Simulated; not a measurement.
## Geometry relaxation of B₁₆P₁₇ (charge +1) (part 3 of 3)

Continued. System: B₁₆P₁₇ (defect cell, 33 atoms in the cell, total charge +1). Method: DFT PBE, scalar-relativistic, plane waves, PAW, no spin polarisation; cutoff 420 eV, 2×2×2 k-mesh, Gaussian smearing of 0.01 eV. The structure derives from a Materials Project entry. It belongs to a series of runs on one base structure; here: P interstitial, charge +1, atoms relaxed at the host's cell.

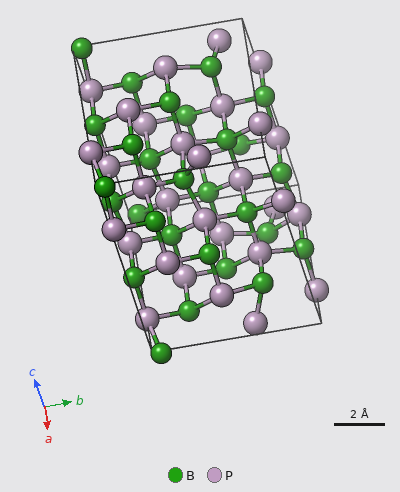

Fig. 1: The geometry at step 5 of the log (ball-and-stick view of the cell of the calculation, seen at an oblique angle).

## Trajectory as extended XYZ, continued
```
33
Lattice="-4.5482 -4.5482 -4.5482 -4.5482 4.5482 4.5482 4.5482 4.5482 -4.5482" Properties=species:S:1:pos:R:3:forces:R:3 step=2 energy=-15357.40173
B    -2.3962    0.0167   -2.2896    0.2920   0.1428   0.0398
B    -0.0500    2.2657   -2.2309    0.0686  -0.0265  -0.0217
B     2.1724    4.5767   -2.1937    0.0758  -0.0614  -0.1142
B    -2.4005    4.4675   -2.3062   -0.0797  -0.0384  -0.1262
B    -4.5755    0.0265    0.0272    0.0378  -0.0261  -0.0309
B    -2.3585    2.3288    0.0116   -0.0781   0.0842   0.1632
B    -0.0292    4.5740   -0.0776   -0.0577   0.0744   0.0072
B    -2.0645    2.1575   -4.4540   -0.1726  -0.1177  -0.0640
B    -0.0321    2.2592   -6.8245    0.0818   0.0824   0.0912
B    -0.0055   -0.0862   -4.5118    0.0421   0.0496   0.0313
B     2.1532    2.2745   -4.5350    0.1644  -0.3191  -0.1581
B    -4.8905    2.1781    2.1930    0.2621  -0.2730   0.1179
B    -6.6488    0.1780   -2.3879   -0.1620  -0.2786  -0.0371
B    -4.5980    2.3224   -2.2828    0.0016   0.0183  -0.1245
B    -0.3174    0.1850    0.0996    0.3288  -0.1567   0.4795
B    -2.3544   -2.2808   -4.5784   -0.1122  -0.1584  -0.1224
P    -1.2771   -1.1337   -3.4547   -0.1650   0.3174   0.1328
P     1.0677    1.1222   -3.3836   -0.0829  -0.0809   0.0807
P     3.2346    3.4226   -3.3357    0.0832   0.2212   0.3281
P    -1.1282    3.4188   -3.3671    0.0652   0.1186   0.0461
P    -3.4780   -1.1275   -1.1248   -0.2189   0.0941  -0.1883
P    -1.2938    1.2186   -1.1368   -0.3448  -0.1470  -0.5175
P     1.0748    3.4037   -1.1352   -0.0302   0.0216   0.0074
P    -1.0751    1.0290   -5.6482    0.0022  -0.0643  -0.1379
P    -3.4796   -3.4282   -3.4340   -0.0473  -0.0357  -0.0659
P    -3.4781    3.3899   -1.1384   -0.0075   0.0314   0.0393
P    -1.3357    5.5838   -1.1719    0.0498   0.0637   0.2606
P    -3.4721    1.1900    1.1921   -0.0500   0.0077  -0.0144
P    -1.0985    3.4391    1.0523   -0.0192  -0.0907  -0.0661
P    -3.4833    1.1829   -3.4569   -0.0049  -0.0279   0.0266
P    -2.5400    3.1779    3.0969    0.0508   0.4128   0.1860
P    -5.6609    1.2020   -1.1212    0.0672   0.0825   0.1462
P     0.1324   -1.3527   -0.8050   -0.0405   0.0798  -0.3947
33
Lattice="-4.5482 -4.5482 -4.5482 -4.5482 4.5482 4.5482 4.5482 4.5482 -4.5482" Properties=species:S:1:pos:R:3:forces:R:3 step=3 energy=-15357.46343
B    -2.3852    0.0185   -2.2905   -0.0603   0.0046  -0.0220
B    -0.0380    2.2518   -2.2194   -0.0432   0.0004   0.0233
B     2.1685    4.5701   -2.2008   -0.0373   0.0482   0.0548
B    -2.3893    4.4719   -2.3013   -0.0056   0.0003  -0.0551
B    -4.5740    0.0178    0.0187    0.0430   0.0143   0.0503
B    -2.3698    2.3305    0.0232    0.0380  -0.0126   0.0454
B    -0.0328    4.5656   -0.0666    0.0364   0.0547  -0.0225
B    -2.0708    2.1491   -4.4295    0.1266   0.0182   0.2051
B    -0.0293    2.2570   -6.8319    0.0422  -0.0304  -0.0024
B    -0.0204   -0.0745   -4.5170    0.0019  -0.0016   0.0797
B     2.1709    2.2580   -4.5369   -0.0753   0.0131   0.0503
B    -4.8807    2.1500    2.1586   -0.2095   0.0217  -0.2440
B    -6.6359    0.1519   -2.3992    0.1410   0.0618  -0.1462
B    -4.5889    2.3310   -2.2913   -0.0158   0.0186  -0.0391
B    -0.3211    0.1499    0.1314   -0.2091   0.1382   0.0762
B    -2.3707   -2.2956   -4.5976    0.0408   0.0091  -0.0176
P    -1.3010   -1.1343   -3.4682   -0.0043  -0.1274  -0.0454
P     1.0697    1.1049   -3.3754   -0.0214   0.0588  -0.0618
P     3.2398    3.4306   -3.3228   -0.0253  -0.0810  -0.0062
P    -1.1085    3.4108   -3.3484    0.0454  -0.0685   0.0456
P    -3.4802   -1.1339   -1.1363    0.0342  -0.0264   0.0143
P    -1.3086    1.2051   -1.1414    0.1432   0.0358   0.0874
P     1.0693    3.4031   -1.1343   -0.0091   0.0235   0.0092
P    -1.0901    1.0444   -5.6645   -0.0171   0.0172  -0.1009
P    -3.4783   -3.4450   -3.4438    0.0397   0.0660   0.0638
P    -3.4788    3.3985   -1.1327   -0.0033  -0.0191  -0.0334
P    -1.3170    5.5908   -1.1538   -0.0037  -0.0059   0.0666
P    -3.4747    1.1790    1.1831   -0.0131  -0.0246   0.0307
P    -1.1028    3.4235    1.0602    0.0193   0.0135  -0.0601
P    -3.4844    1.1792   -3.4539    0.0235  -0.0028  -0.0575
P    -2.5389    3.2930    3.2605    1.3480  -0.1194  -0.1341
P    -5.6523    1.2073   -1.1302   -0.0601   0.0335  -0.0173
P     0.1179   -1.2779   -0.9610   -1.3088  -0.1329   0.1627
33
Lattice="-4.5482 -4.5482 -4.5482 -4.5482 4.5482 4.5482 4.5482 4.5482 -4.5482" Properties=species:S:1:pos:R:3:forces:R:3 step=4 energy=-15357.48716
B    -2.3829    0.0244   -2.2940   -0.1744  -0.0817  -0.0164
B    -0.0312    2.2441   -2.2088   -0.0445   0.0239   0.0298
B     2.1625    4.5747   -2.1981   -0.0417   0.0578   0.0888
B    -2.3879    4.4694   -2.3034    0.0243  -0.0060   0.0561
B    -4.5670    0.0186    0.0183    0.0228   0.0098   0.0415
B    -2.3737    2.3329    0.0317    0.0407  -0.0283  -0.1021
B    -0.0302    4.5736   -0.0674    0.0398  -0.0080  -0.0291
B    -2.0491    2.1460   -4.4114    0.0226   0.0117   0.0736
B    -0.0185    2.2577   -6.8356   -0.0107  -0.0559  -0.0439
B    -0.0262   -0.0740   -4.5155    0.0028  -0.0540  -0.0066
B     2.1666    2.2494   -4.5325   -0.1081   0.1517   0.0886
B    -4.9040    2.1365    2.1372   -0.1234   0.0840  -0.1197
B    -6.6143    0.1434   -2.4118   -0.0291   0.0763   0.0522
B    -4.5849    2.3370   -2.2991   -0.0025   0.0029   0.0925
B    -0.3403    0.1395    0.1510   -0.0617   0.1079  -0.2902
B    -2.3803   -2.3045   -4.6123    0.0644   0.0779   0.0443
P    -1.3210   -1.1367   -3.4822    0.1449  -0.1541  -0.0414
P     1.0699    1.0944   -3.3690   -0.0007   0.0467  -0.0612
P     3.2284    3.4285   -3.3118    0.0038  -0.1661  -0.1296
P    -1.0885    3.4106   -3.3337   -0.0906  -0.0866  -0.0192
P    -3.4762   -1.1338   -1.1390    0.0545  -0.0244   0.0612
P    -1.3142    1.2035   -1.1382    0.1948   0.0727   0.2290
P     1.0654    3.4070   -1.1330    0.0287  -0.0107  -0.0090
P    -1.0870    1.0490   -5.6734   -0.0176   0.0050   0.0553
P    -3.4792   -3.4525   -3.4496    0.0541   0.0146   0.0682
P    -3.4796    3.3998   -1.1309    0.0047  -0.0061  -0.0487
P    -1.3232    5.5908   -1.1448    0.0306  -0.0429  -0.1203
P    -3.4815    1.1820    1.1862    0.0592  -0.0418  -0.0215
P    -1.0919    3.4172    1.0531   -0.0110   0.0482   0.0232
P    -3.4779    1.1872   -3.4598   -0.0207  -0.0161   0.0185
P    -2.5032    3.3190    3.3066   -0.5375  -0.0365  -0.0085
P    -5.6447    1.2123   -1.1357   -0.0611  -0.0471  -0.0857
P     0.0792   -1.2650   -1.0059    0.5422   0.0744   0.1306
33
Lattice="-4.5482 -4.5482 -4.5482 -4.5482 4.5482 4.5482 4.5482 4.5482 -4.5482" Properties=species:S:1:pos:R:3:forces:R:3 step=5 energy=-15357.49057
B    -2.3919    0.0209   -2.2857    0.0304  -0.0127  -0.0123
B    -0.0439    2.2558   -2.2142   -0.0227  -0.0082   0.0107
B     2.1673    4.5706   -2.1999   -0.0241   0.0316  -0.0300
B    -2.3908    4.4783   -2.2966    0.0001  -0.0157   0.0149
B    -4.5786    0.0192    0.0232   -0.0064   0.0187   0.0009
B    -2.3691    2.3307    0.0215    0.0087  -0.0318   0.0665
B    -0.0287    4.5814   -0.0721    0.0244  -0.0307  -0.0160
B    -2.0715    2.1560   -4.4077    0.1322  -0.0455   0.0591
B    -0.0235    2.2568   -6.8319   -0.0640   0.0511   0.0593
B    -0.0226   -0.0817   -4.5092    0.0166  -0.0006   0.0015
B     2.1559    2.2625   -4.5277    0.0337  -0.0306  -0.0519
B    -4.9019    2.1589    2.1603   -0.0003   0.0375   0.0501
B    -6.6441    0.1608   -2.3937    0.1593   0.0509  -0.1394
B    -4.5959    2.3297   -2.2898   -0.0362   0.0123  -0.0139
B    -0.3213    0.1507    0.1344    0.0920  -0.1059   0.0266
B    -2.3758   -2.2932   -4.5960    0.0038   0.0187  -0.0124
P    -1.3106   -1.1352   -3.4667   -0.0334   0.0095  -0.0023
P     1.0585    1.1085   -3.3755    0.0380  -0.0087   0.0657
P     3.2360    3.4260   -3.3280   -0.0096  -0.0150   0.0672
P    -1.1111    3.4169   -3.3396    0.0055  -0.0242  -0.0137
P    -3.4847   -1.1318   -1.1321    0.0181   0.0198   0.0227
P    -1.3026    1.2045   -1.1344   -0.0123   0.0129  -0.0717
P     1.0669    3.4078   -1.1330    0.0086   0.0054  -0.0220
P    -1.0899    1.0379   -5.6592   -0.0069  -0.0192   0.0269
P    -3.4772   -3.4414   -3.4381   -0.0042   0.0128   0.0008
P    -3.4815    3.3973   -1.1338    0.0052  -0.0118  -0.0122
P    -1.3242    5.6032   -1.1446   -0.0438  -0.0137   0.0071
P    -3.4848    1.1821    1.1868    0.0640   0.0498   0.0656
P    -1.0978    3.4322    1.0487   -0.0055   0.0844  -0.0606
P    -3.4850    1.1809   -3.4487   -0.0176   0.0239  -0.0004
P    -2.4618    3.1904    3.1641   -0.1778  -0.0030   0.1455
P    -5.6625    1.2081   -1.1249   -0.0027  -0.0192  -0.0491
P     0.1620   -1.2627   -0.9688   -0.1727  -0.0429  -0.1837
33
Lattice="-4.5482 -4.5482 -4.5482 -4.5482 4.5482 4.5482 4.5482 4.5482 -4.5482" Properties=species:S:1:pos:R:3:forces:R:3 step=6 energy=-15357.50855
B    -2.3885    0.0188   -2.2893   -0.0189   0.0095  -0.0077
B    -0.0363    2.2495   -2.2108    0.0073   0.0051   0.0075
B     2.1668    4.5758   -2.1973    0.0002   0.0002   0.0147
B    -2.3898    4.4705   -2.2993    0.0009  -0.0014  -0.0104
B    -4.5711    0.0221    0.0252    0.0169  -0.0202  -0.0090
B    -2.3673    2.3334    0.0281   -0.0004  -0.0009  -0.0296
B    -0.0246    4.5774   -0.0735   -0.0112   0.0147   0.0001
B    -2.0561    2.1481   -4.4030    0.0085  -0.0243   0.0320
B    -0.0263    2.2599   -6.8313    0.0354  -0.0039  -0.0117
B    -0.0202   -0.0787   -4.5126    0.0032  -0.0044  -0.0047
B     2.1618    2.2577   -4.5306   -0.0180  -0.0112   0.0233
B    -4.9095    2.1446    2.1387   -0.0053   0.0004  -0.0211
B    -6.6250    0.1461   -2.4030   -0.0073   0.0238   0.0109
B    -4.5916    2.3318   -2.2932    0.0018  -0.0040   0.0030
B    -0.3300    0.1456    0.1403    0.0036   0.0136  -0.0330
B    -2.3763   -2.2984   -4.6071   -0.0027  -0.0078  -0.0013
P    -1.3151   -1.1379   -3.4813    0.0124  -0.0112   0.0011
P     1.0689    1.1006   -3.3700   -0.0246   0.0038  -0.0189
P     3.2333    3.4250   -3.3205    0.0071  -0.0045  -0.0278
P    -1.0990    3.4112   -3.3357   -0.0049   0.0122   0.0110
P    -3.4804   -1.1319   -1.1311    0.0056  -0.0162  -0.0107
P    -1.3044    1.2069   -1.1340   -0.0057   0.0010   0.0327
P     1.0692    3.4069   -1.1358   -0.0026  -0.0002  -0.0003
P    -1.0877    1.0447   -5.6620   -0.0087   0.0113  -0.0153
P    -3.4779   -3.4447   -3.4410    0.0075  -0.0125  -0.0075
P    -3.4798    3.3956   -1.1335    0.0009   0.0012   0.0125
P    -1.3245    5.5937   -1.1490    0.0267   0.0325   0.0071
P    -3.4774    1.1848    1.1888   -0.0049   0.0017  -0.0063
P    -1.0924    3.4310    1.0500   -0.0122  -0.0527   0.0274
P    -3.4814    1.1828   -3.4522    0.0132   0.0019  -0.0073
P    -2.5027    3.2582    3.2540   -0.0215   0.0014  -0.0702
P    -5.6543    1.2053   -1.1338   -0.0049   0.0204   0.0336
P     0.1030   -1.2544   -1.0073    0.0028   0.0206   0.0758
33
Lattice="-4.5482 -4.5482 -4.5482 -4.5482 4.5482 4.5482 4.5482 4.5482 -4.5482" Properties=species:S:1:pos:R:3:forces:R:3 step=7 energy=-15357.51030
B    -2.3886    0.0208   -2.2906    0.0012   0.0030  -0.0005
B    -0.0371    2.2521   -2.2117   -0.0013  -0.0005  -0.0004
B     2.1661    4.5773   -2.1963   -0.0032  -0.0037   0.0006
B    -2.3899    4.4706   -2.3009   -0.0012   0.0001  -0.0008
B    -4.5701    0.0211    0.0235   -0.0001   0.0026   0.0010
B    -2.3660    2.3320    0.0257    0.0029  -0.0013   0.0018
B    -0.0268    4.5780   -0.0721    0.0043  -0.0025   0.0025
B    -2.0548    2.1518   -4.4075    0.0080  -0.0033   0.0016
B    -0.0226    2.2591   -6.8328   -0.0027   0.0013   0.0029
B    -0.0197   -0.0780   -4.5139   -0.0015   0.0025  -0.0007
B     2.1606    2.2587   -4.5305    0.0053   0.0026  -0.0035
B    -4.9071    2.1503    2.1406   -0.0072   0.0000  -0.0052
B    -6.6307    0.1498   -2.4011    0.0009  -0.0095  -0.0179
B    -4.5926    2.3313   -2.2925   -0.0024  -0.0003  -0.0059
B    -0.3262    0.1493    0.1357   -0.0073  -0.0030   0.0146
B    -2.3740   -2.2963   -4.6048   -0.0004   0.0003   0.0001
P    -1.3122   -1.1350   -3.4787   -0.0006  -0.0008   0.0027
P     1.0663    1.1036   -3.3724    0.0007  -0.0010   0.0017
P     3.2335    3.4277   -3.3205   -0.0018   0.0106   0.0043
P    -1.0997    3.4135   -3.3380    0.0045   0.0019  -0.0016
P    -3.4791   -1.1316   -1.1332   -0.0004   0.0001  -0.0011
P    -1.3030    1.2064   -1.1355    0.0029  -0.0028  -0.0014
P     1.0689    3.4081   -1.1344    0.0001   0.0011  -0.0012
P    -1.0864    1.0461   -5.6639    0.0040  -0.0108   0.0028
P    -3.4756   -3.4444   -3.4423   -0.0069   0.0041  -0.0013
P    -3.4793    3.3956   -1.1338    0.0003  -0.0006   0.0021
P    -1.3243    5.5946   -1.1503    0.0003  -0.0020   0.0002
P    -3.4778    1.1855    1.1880    0.0009  -0.0038  -0.0040
P    -1.0943    3.4291    1.0522    0.0000   0.0094  -0.0090
P    -3.4807    1.1848   -3.4542   -0.0021  -0.0020  -0.0010
P    -2.5099    3.2483    3.2349    0.0032   0.0079   0.0217
P    -5.6555    1.2059   -1.1314   -0.0032  -0.0048   0.0079
P     0.1021   -1.2838   -0.9701    0.0032   0.0053  -0.0133
33
Lattice="-4.5482 -4.5482 -4.5482 -4.5482 4.5482 4.5482 4.5482 4.5482 -4.5482" Properties=species:S:1:pos:R:3:forces:R:3 step=8 energy=-15357.51030
B    -2.3886    0.0208   -2.2906    0.0012   0.0030  -0.0005
B    -0.0371    2.2521   -2.2117   -0.0014  -0.0005  -0.0004
B     2.1661    4.5773   -2.1963   -0.0033  -0.0036   0.0006
B    -2.3899    4.4706   -2.3009   -0.0012   0.0000  -0.0008
B    -4.5701    0.0211    0.0235   -0.0001   0.0026   0.0009
B    -2.3660    2.3320    0.0257    0.0029  -0.0013   0.0018
B    -0.0268    4.5780   -0.0721    0.0044  -0.0025   0.0025
B    -2.0548    2.1518   -4.4075    0.0081  -0.0033   0.0015
B    -0.0226    2.2591   -6.8328   -0.0028   0.0014   0.0029
B    -0.0197   -0.0780   -4.5139   -0.0015   0.0026  -0.0007
B     2.1606    2.2587   -4.5305    0.0052   0.0026  -0.0035
B    -4.9071    2.1503    2.1406   -0.0072   0.0000  -0.0052
B    -6.6307    0.1498   -2.4011    0.0009  -0.0095  -0.0178
B    -4.5926    2.3313   -2.2925   -0.0024  -0.0003  -0.0059
B    -0.3262    0.1493    0.1357   -0.0073  -0.0030   0.0146
B    -2.3740   -2.2963   -4.6048   -0.0004   0.0003   0.0002
P    -1.3122   -1.1350   -3.4787   -0.0006  -0.0007   0.0027
P     1.0663    1.1036   -3.3724    0.0006  -0.0010   0.0017
P     3.2335    3.4277   -3.3205   -0.0019   0.0105   0.0043
P    -1.0997    3.4135   -3.3380    0.0045   0.0019  -0.0017
P    -3.4791   -1.1316   -1.1332   -0.0004   0.0001  -0.0012
P    -1.3030    1.2064   -1.1355    0.0028  -0.0028  -0.0014
P     1.0689    3.4081   -1.1344    0.0001   0.0011  -0.0012
P    -1.0864    1.0461   -5.6639    0.0040  -0.0108   0.0028
P    -3.4756   -3.4444   -3.4423   -0.0070   0.0042  -0.0012
P    -3.4793    3.3956   -1.1338    0.0003  -0.0006   0.0021
P    -1.3243    5.5946   -1.1503    0.0003  -0.0021   0.0003
P    -3.4778    1.1855    1.1880    0.0009  -0.0038  -0.0040
P    -1.0943    3.4291    1.0522    0.0000   0.0093  -0.0090
P    -3.4807    1.1848   -3.4542   -0.0021  -0.0021  -0.0010
P    -2.5099    3.2483    3.2349    0.0032   0.0077   0.0217
P    -5.6555    1.2059   -1.1314   -0.0032  -0.0048   0.0080
P     0.1021   -1.2838   -0.9701    0.0033   0.0054  -0.0133
```

## Key numbers

```tsv
quantity	value
outcome	converged
electrons treated	132
free energy	−15357.5103 eV
Fermi energy	9.774 eV
gap on the k-point mesh	none (metallic)
final volume	376.34 Å³
largest force (length of the vector) at the end	0.023 eV/Å
hardware	4 threads of AMD EPYC (Zen 5), 32 GiB of memory available, shared host
wall time	17 s (CPU time 65 s)
peak memory	1.1 GiB
```

The cell is charged and computed with a neutralising background, so its energy and pressure depend on the cell and aren't those of a real crystal. The k-point mesh may be coarse for a cell of this size, so the results may not be converged.
